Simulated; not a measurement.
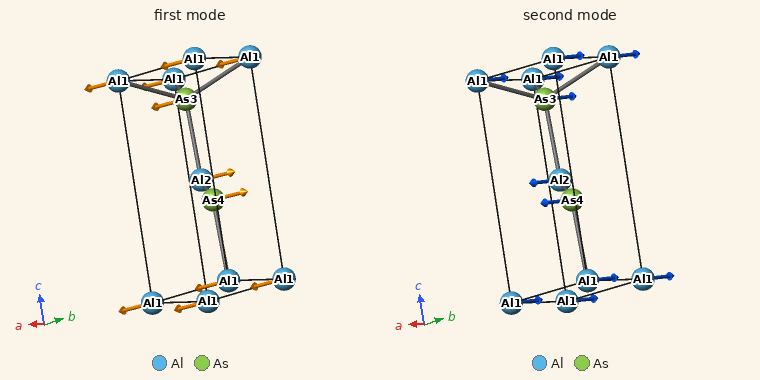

The system is AlAs (F-43m, No. 216; 4 atoms in the cell); the picture shows the reference structure; its two panels give the patterns of the first and the second mode as arrows. The energy is mapped over two normal modes frozen in (zone-centre modes of the 4-atom cell of this scan, which folds in the wave vector (0, 0, 1/2) of the primitive cell). The first coordinate is: amplitude of mode 4 (73 cm⁻¹), largest displacement; the second: amplitude of mode 5 (73 cm⁻¹), largest displacement. Nothing is relaxed (the cell and all other modes fixed). The scan uses a 7 × 7 grid; 25 points were computed and 24 follow by symmetry. Points are written as (first, second). Energies: meV per cell, counted from the lowest grid point. These are results of an electronic-structure code, DFT PBE, scalar-relativistic, plane waves, PAW, not measurements. Settings: cutoff 420 eV, k-mesh 9×9×8 in the order of the run's cell vectors, gaussian smearing 0.05 eV, no spin polarisation.

Its coordinates:

```
CELL_PARAMETERS angstrom
0.00000 -2.86368 -2.86368
-2.86368 0.00000 -2.86368
2.86368 2.86368 -5.72737
ATOMIC_POSITIONS crystal
Al 0.00000 0.00000 0.00000
Al 0.50000 0.50000 0.50000
As 0.37500 0.37500 0.87500
As 0.87500 0.87500 0.37500
```

Range: amplitude of mode 4 (73 cm⁻¹), largest displacement from −0.174 to 0.174 Å; amplitude of mode 5 (73 cm⁻¹), largest displacement from −0.174 to 0.174 Å.

Question: What landscape does the calculation give?

Answer: The lowest grid point is at (0.000 Å, 0.000 Å). It is the only kind of minimum in the scanned range. The highest grid point, (−0.174 Å, −0.174 Å), lies 128 meV above the lowest. The gap on the k-mesh is 1.6 eV at the lowest point and runs from 1.3 to 1.6 eV over the map.

```csv
"second ↓, first →",−0.174,−0.116,−0.058,0.000,0.058,0.116,0.174
0.174,128,91,69,62,69,91,128
0.116,91,55,34,27,34,55,91
0.058,69,34,13,7,13,34,69
0.000,62,27,7,0,7,27,62
−0.058,69,34,13,7,13,34,69
−0.116,91,55,34,27,34,55,91
−0.174,128,91,69,62,69,91,128
```

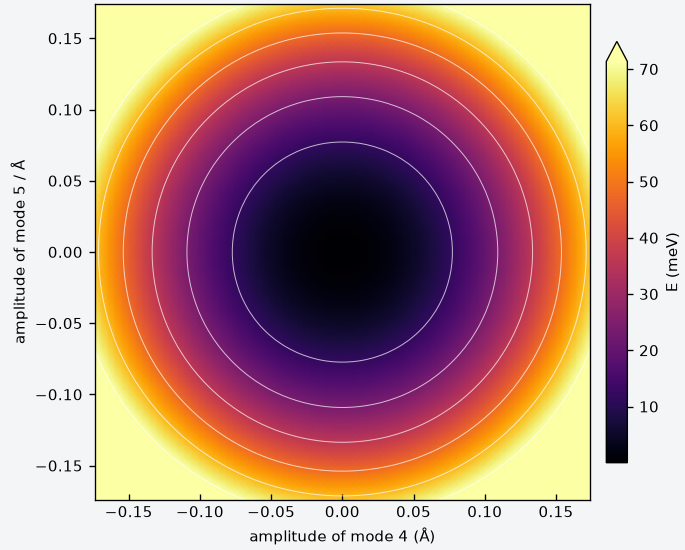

In the figure: a smooth colour map with a few white contour lines, one colour for all values above the top of the scale. Between grid points the surface is interpolated.

Each point was launched as `dft run input.yaml --threads 1 --pin off --max-ram 2048MiB --backend cpu --events-out ev --progress --plain --runs-dir out`. The whole map (25 points run) took 11 min on 1 thread of AMD EPYC 9R45 96-Core Processor (Zen 5), on a shared host.

PAW datasets: the set soft_1.
